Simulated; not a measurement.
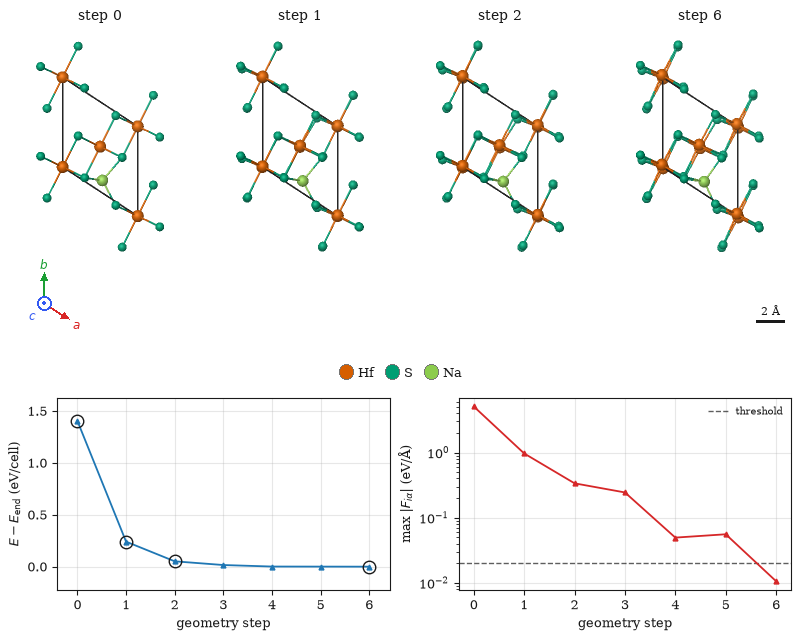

Frames of a relaxation of a defect cell of composition NaHf4S8 (cell charge +1), marked on the history of the run. The picture is a ball-and-stick view of the cell of the calculation, seen along the c axis.

Case: Na interstitial, charge +1, atoms relaxed.

Level of theory: DFT PBE+D3(BJ), scalar-relativistic, plane waves, PAW. Settings: plane-wave cutoff 420 eV; k-point mesh 3 × 3 × 3; occupations gaussian; smearing width 0.02 eV; no spin polarisation; atoms relaxed in a fixed cell; force threshold 0.02 eV/Å; at most 60 steps.

**Describe the path.**

The largest move is that of an S atom, 0.32 Å along [1 −2 −1]. Largest moves by element: S 0.32 Å, Hf 0.19 Å, Na 0.16 Å. The lattice vectors keep their values. Near-neighbour distances that change, for instance: Na–S 2.127 → 2.388 Å, Hf–Na 2.986 → 3.199 Å, Na–S 2.336 → 2.539 Å, Na–S 2.071 → 2.250 Å. Among the angles between lasting bonds that change: S–Hf–S 180.0° → 161.3°, Hf–S–Na 121.7° → 106.5°, S–Hf–S 180.0° → 168.1°. Over 6 geometry steps the energy falls by 1.403 eV per cell of the calculation. The largest force component goes from 5.1 to 0.011 eV/Å. From step 0 to 1: an S atom moves most (0.20 Å), energy −1.162 eV per cell of the calculation. From step 1 to 2: an S atom moves most (0.10 Å), energy −0.189 eV per cell of the calculation. From step 2 to 6: a Hf atom moves most (0.10 Å), energy −51.6 meV per cell of the calculation.

Limits of the set-up: the periodic images lie only 6.8 Å apart, so the values are limited by the cell's size; the cell is charged, on a uniform background, and energies carry no finite-size correction.

Run time: a run of the PBE+D3(BJ) relaxation behind this (13 atoms in its input) took 36 s (wall time) on 4 threads of Intel Xeon 6975P-C (Granite Rapids), with a peak memory of 1 GiB. Launch command: `dft run input.yaml --threads 4 --pin off --max-ram 10240MiB --backend cpu --events-out ev --progress --plain --runs-dir out`. The host was shared, so the time is rough. The program was a development build.
